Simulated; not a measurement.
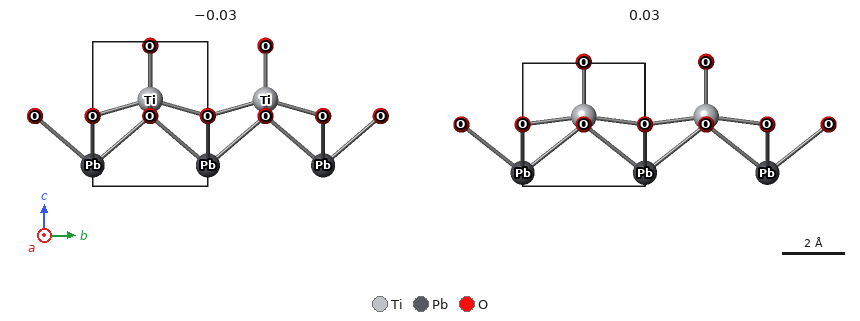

A crystal of TiPbO$_{3}$ (set up in P4mm), under biaxial strain in the a–b plane (c and atoms relaxed), with energies (extrapolated to zero smearing) counted from the relaxed crystal, which is the row at zero. The picture shows the first and the last member. Style: ball-and-stick. Shown: the cell of the calculation, repeated 1 × 2 × 1 with one cell outlined, along the a axis.

Computed with an electronic-structure code: DFT PBEsol, scalar-relativistic, plane waves, PAW. Settings: plane-wave cutoff 420 eV; k-point mesh 8 × 8 × 6; occupations gaussian; smearing width 0.02 eV; no spin polarisation; force threshold 0.008 eV/Å.

```csv
strain,energy (meV/atom),a (Å),c (Å),band gap (eV)
−0.03,7.54,3.743,4.690,1.77
−0.02,3.04,3.782,4.564,1.75
−0.01,0.72,3.820,4.419,1.72
0.0,0.00,3.859,4.268,1.70
0.01,0.89,3.898,4.144,1.68
0.02,?,?,?,?
0.03,10.81,3.975,3.999,1.68
```

Question: Fill in the missing row.

Answer: A parabola through three neighbouring rows (0.0, 0.01, 0.03) gives, with Lagrange weights, (−0.3333)(0.00) + (1.0000)(0.89) + (0.3333)(10.81) = 4.49 meV/atom. The calculation gives 4.29 meV/atom (a = 3.936 Å, c = 4.059 Å). The estimate is 0.20 meV/atom too high. For the gap a parabola through the rows 0.0, 0.01, 0.03 gives 1.67 eV, and the calculation 1.68 eV (semilocal gaps, lower than measured ones as a rule). From the first member to the last: O–Ti 2.940 → 2.218 Å, O–Pb 2.463 → 2.531 Å, O–Ti 1.946 → 2.004 Å. New near contacts form: O–Ti (2.94 → 2.22 Å).

The whole series:

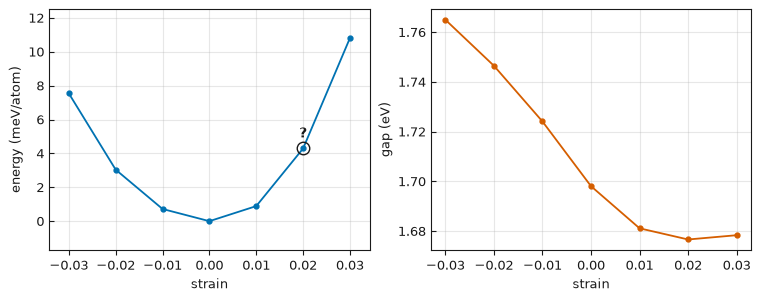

Wall time of the runs with 5 atoms in the input, where recorded: PBEsol single point, 10 s on one thread of Arm Neoverse V2; PBEsol cell relaxation (2 runs), 3 to 4.3 min each on one thread of Intel Xeon at 2.7 GHz. Launch command: `dft run input.yaml --threads 1 --pin off --max-ram 2560MiB --backend cpu --events-out ev --progress --plain --runs-dir out`. The times give a sense of scale, and aren't a controlled comparison. The hosts were shared with other jobs. The program was a development build.
